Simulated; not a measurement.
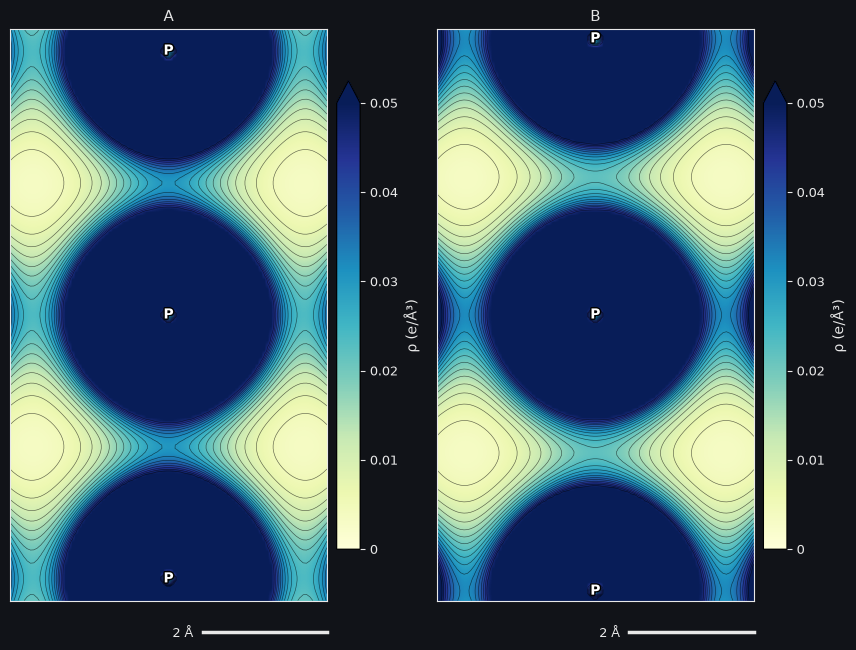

P. The valence electron density of two cells that differ in size and shape, on the (010) plane of each (indices in the axes of the calculation cell), at one length scale and on one colour scale: A has 82.3 Å³ an atom and B 78.7.

Space group P4/mmm; computed without spin polarisation.

Computed with DFT PBEsol, scalar-relativistic, plane waves, PAW.

What does the compression do to the bonding and the properties?

Answer. From the larger cell to the smaller, one P–P contact goes from 4.25 to 4.44 Å, and the density at its midpoint from 0.03 to 0.02 e/Å³; the pressure goes from −3.6 to −4.0 GPa.

Of two timed runs behind this (PBEsol single point), the shorter needed 9.6 s of wall time and the longer 10 s, on one thread of Intel Xeon Platinum 8259CL (Skylake/Cascade Lake). The hosts were shared, and the program was a development build.
